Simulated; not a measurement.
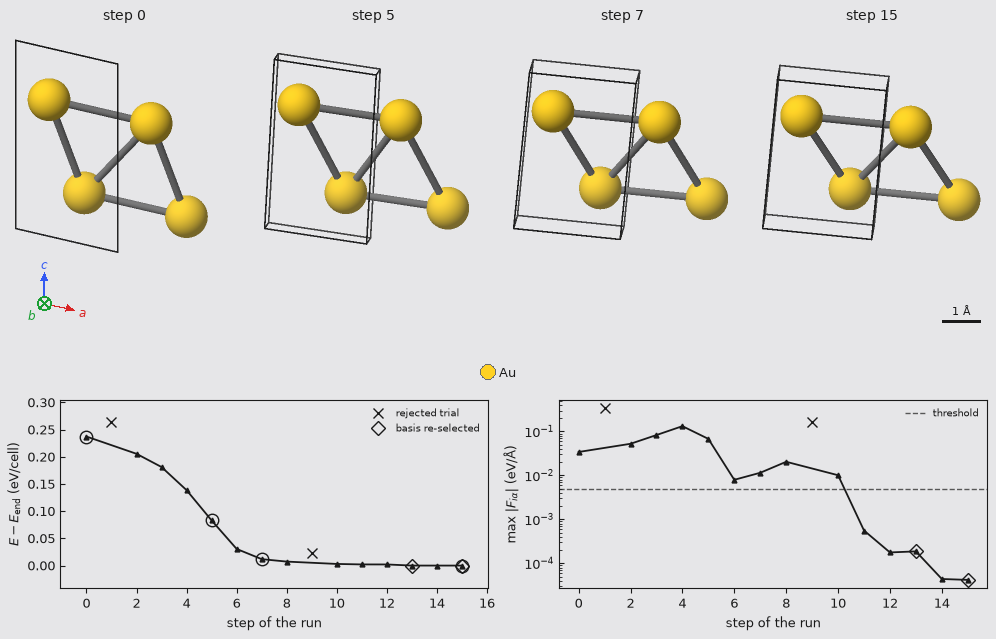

Frames of a relaxation of crystalline Au (set up in P-1), marked on the history of the run. A ball-and-stick model of the cell of the calculation, repeated 2 × 1 × 1 with one cell outlined, seen along the b axis.

Level of theory: DFT r2SCAN, scalar-relativistic, plane waves, PAW. Settings: plane-wave cutoff 500 eV; k-point mesh 16 × 16 × 8; occupations gaussian; smearing width 0.1 eV; no spin polarisation; cell and atoms relaxed; force threshold 0.005 eV/Å; at most 80 steps.

### Describe the path.

The energy falls by 0.237 eV per cell of the calculation in 11 accepted moves (15 points after the start). Largest force component: 0.034 eV/Å at the start, under 0.0001 eV/Å at the end. Pressure: −4.13 GPa at the start and −0.02 GPa at the end. The line search rejected the trial steps at points 1, 9 of the run, counted from 0. The SCF was repeated twice at an unchanged geometry on a basis and grid sized afresh for the cell, which shifted the energy by 2.0 meV per cell of the calculation at most. The largest moves relative to the cell, 0.35 Å, are those of Au atoms. The drawn cell changes as follows: a 2.815 → 2.943 Å (+4.5 %), b 2.820 → 2.943 Å (+4.3 %), c 5.191 → 4.052 Å (−21.9 %), α 103.1° → 90.0°, β 102.7° → 90.0°, γ 90.3° → 90.0°; the volume changes by −10.3 %. Some distances before and after: Au–Au 4.443 → 2.904 Å, Au–Au 3.719 → 2.904 Å, Au–Au 3.670 → 2.904 Å, Au–Au 2.736 → 2.904 Å. Within 0.06 Å the space group is C2/m at the start and I4/mmm at the end; at a tighter tolerance it can be lower. Energy changes below include the shifts from bases selected anew. From step 0 to 5: Au atoms move most (0.31 Å), volume −10.6 %, energy −0.154 eV per cell of the calculation. From step 5 to 7: Au atoms move most (0.06 Å), energy −71.2 meV per cell of the calculation. From step 7 to 15: volume +0.3 %, energy −11.8 meV per cell of the calculation.

| step | E − E(0), meV/atom | largest force component, eV/Å | pressure, GPa | volume, Å³/atom | note |
| --- | --- | --- | --- | --- | --- |
| 0 | 0.00 | 0.0342 | -4.13 | 19.549 |  |
| 1 | 12.93 | 0.3396 | 9.35 | 17.746 | rejected |
| 2 | -15.88 | 0.0525 | -0.85 | 18.923 |  |
| 3 | -28.05 | 0.0830 | 0.54 | 18.558 |  |
| 4 | -49.31 | 0.1323 | 2.04 | 18.074 |  |
| 5 | -77.15 | 0.0679 | 4.09 | 17.474 |  |
| 6 | -103.36 | 0.0080 | 0.99 | 17.544 |  |
| 7 | -112.75 | 0.0115 | 0.61 | 17.483 |  |
| 8 | -115.00 | 0.0205 | 0.51 | 17.496 |  |
| 9 | -107.14 | 0.1622 | -3.62 | 18.028 | rejected |
| 10 | -117.16 | 0.0101 | 0.30 | 17.510 |  |
| 11 | -117.60 | 0.0006 | -0.05 | 17.547 |  |
| 12 | -117.63 | 0.0002 | 0.00 | 17.541 |  |
| 13 | -118.65 | 0.0002 | 0.01 | 17.541 | same geometry, new basis |
| 14 | -118.66 | 0.0000 | -0.02 | 17.544 |  |
| 15 | -118.66 | 0.0000 | -0.02 | 17.544 | same geometry, new basis |
